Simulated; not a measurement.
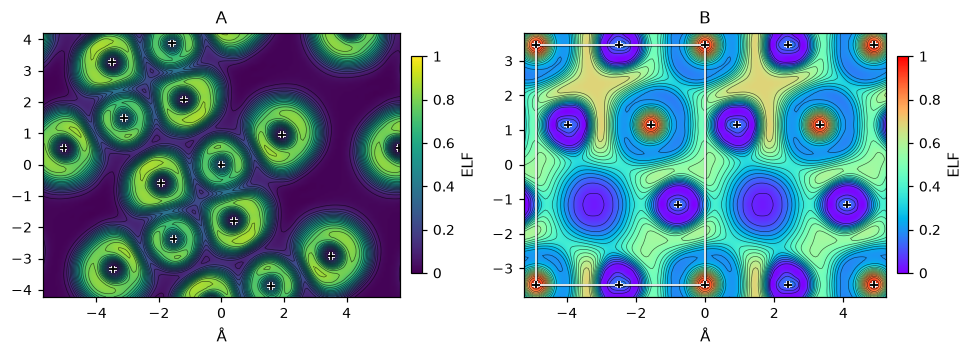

The electron localisation function of 2 systems, each on a plane through atoms (crosses mark nuclei in the plane).

Theory: Kohn-Sham DFT of a periodic cell, PBEsol, built-in PAW.

System 1: MoN₂, the (010) plane of the conventional cell. Space group C2/m; a structure from a database of computed crystals, not necessarily the ambient phase; not relaxed (largest force 0.5 eV/Å); computed pressure about −10 GPa in this cell.

```cif
data_structure
_symmetry_space_group_name_H-M 'P 1'
_symmetry_Int_Tables_number 1
_cell_length_a 10.7294
_cell_length_b 3.7380
_cell_length_c 4.1853
_cell_angle_alpha 90.000
_cell_angle_beta 112.265
_cell_angle_gamma 90.000
_cell_volume 155.34
loop_
_atom_site_label
_atom_site_type_symbol
_atom_site_fract_x
_atom_site_fract_y
_atom_site_fract_z
_atom_site_occupancy
Mo1 Mo 0.11685 0.50000 0.30784 1
Mo2 Mo 0.61685 0.00000 0.30784 1
Mo3 Mo 0.38315 0.00000 0.69216 1
Mo4 Mo 0.88315 0.50000 0.69216 1
N1 N 0.08500 0.50000 0.84491 1
N2 N 0.58500 0.00000 0.84491 1
N3 N 0.41500 0.00000 0.15509 1
N4 N 0.91500 0.50000 0.15509 1
N5 N 0.33340 0.50000 0.55653 1
N6 N 0.83340 0.00000 0.55653 1
N7 N 0.16660 0.00000 0.44347 1
N8 N 0.66660 0.50000 0.44347 1
```

System 2: Al₃Cu₂, the (110) plane of the conventional cell. Space group P-3m1; a structure from a database of computed crystals, not necessarily the ambient phase; computed pressure about 8 GPa in this cell.

Question: Which map belongs to which system?

Answer: Panel A is system 1, MoN₂: the plane holds Mo and N. Mo–N (1.84 Å): the ELF peaks at about 0.80 in the valence shell of N, 0.6 Å from its nucleus, and drops to about 0.35 between the two atoms. Panel B is system 2, Al₃Cu₂: the plane holds Cu and Al. Al–Cu (2.39 Å): the ELF peaks at about 0.70 between the atoms.

Cost: of two timed runs behind this (PBEsol single point; inputs of 5 to 6 atoms), the shorter took 4.6 s of wall time and the longer 8.1 s, on 1 to 2 threads of Arm Neoverse V2 or Intel Xeon at 2.3 GHz. Launch command of the longer: `dft run input.yaml --threads 1 --pin off --max-ram 3584MiB --backend cpu --events-out ev --progress --plain --runs-dir out`. The hosts were shared, so the times are rough. The program was a development build.
